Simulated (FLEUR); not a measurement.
System: In, space group I4/mmm (No. 139).

Starting cell:
```yaml
crystal:
  lattice:
    - [-1.62547, 1.62547, 2.47370]
    - [1.62547, -1.62547, 2.47370]
    - [1.62547, 1.62547, -2.47370]
  atoms:
    - { symbol: In, position: [0.00000, 0.00000, 0.00000] }
```

Calculation (FLEUR MaX-R8.1 (later development tree)): all-electron LAPW DFT, no spin polarisation; energies at scaled volumes of the given cell, shape and fractions fixed, counted from the fit's minimum, third-order Birch-Murnaghan fit. Level: r2SCAN.

k mesh 11×11×11; occupations Fermi–Dirac; smearing width 0.05 eV; potentials all electron; program settings basis FLAPW, kmax 4.1 1/bohr.

What does the calculation give for the energy against volume? The volume takes the values 24.57, 25.10, 26.14, 27.19, 27.71 Å³/atom.

A third-order Birch–Murnaghan fit gives V0 = 26.32 Å³/atom, B0 = 41.6 GPa and B′ = 5.1. The energy is 17.33 meV/atom at volume 24.57 Å³/atom and 8.57 meV/atom at 27.71 Å³/atom; the lowest computed point is at volume 26.14 Å³/atom (0.16 meV/atom), and no other minimum shows.

```
volume (Å³/atom)  energy (meV/atom)
           24.57              17.33
           25.10               8.16
           26.14               0.16
           27.19               3.47
           27.71               8.57
```

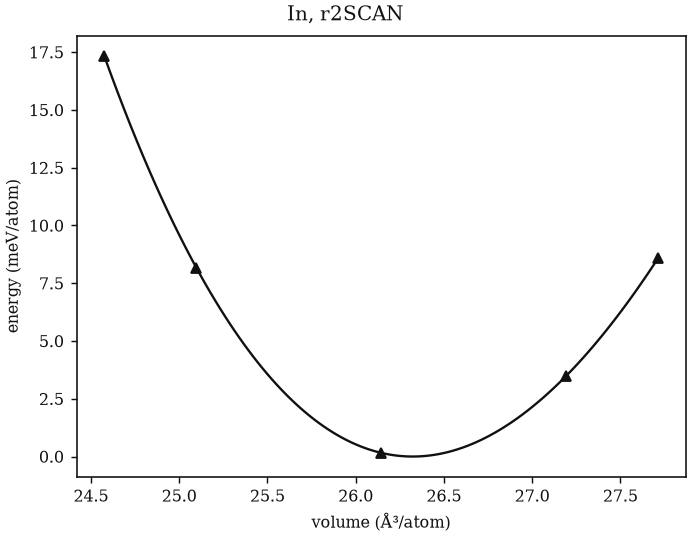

Keep in mind: the atomic fractions, and in a volume scan the shape, are frozen while scaling, which makes layered, chain and framework solids too stiff.
